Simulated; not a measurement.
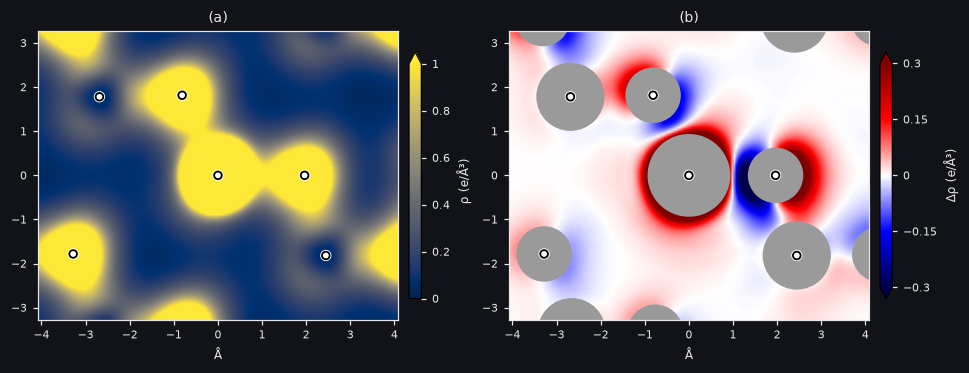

A point defect in SiC, in a 48-site supercell (relaxed): (a) valence pseudo-density and (b) its difference from the perfect crystal, on a plane through the defect site (centre) and two of its neighbours; periodic copies of the defect may show near the edges. Circles mark nuclei; grey discs cover the cores in (b).

Host space group Cmc2_1; k mesh 2×2×2, Gaussian smearing of 0.05 eV; spin-polarised. Periodic copies of the defect are only 6.2 Å apart, so its states may overlap. The defect started at one place with small seeded moments; other sites and spin states weren't tried.

The calculation used DFT PBE, scalar-relativistic, plane waves, PAW.

**Which defect is it: Re on a silicon site, a silicon vacancy or interstitial H?**

Re on a silicon site: the site holds an atom whose density differs from that of its host twins. Counted by group (filled d shells left out), the cell holds 3 valence electrons more than the perfect one, and no moment. The electron count is odd, yet no moment remains: both spins share partly filled bands (by smearing, or filled at some k-points only), which isn't shown to be the ground state.

Run times: 2.7 min (neutral defect) and 2.5 s (perfect supercell), on 4 threads of Intel(R) Xeon(R) 6975P-C (Granite Rapids), with other jobs on the host.
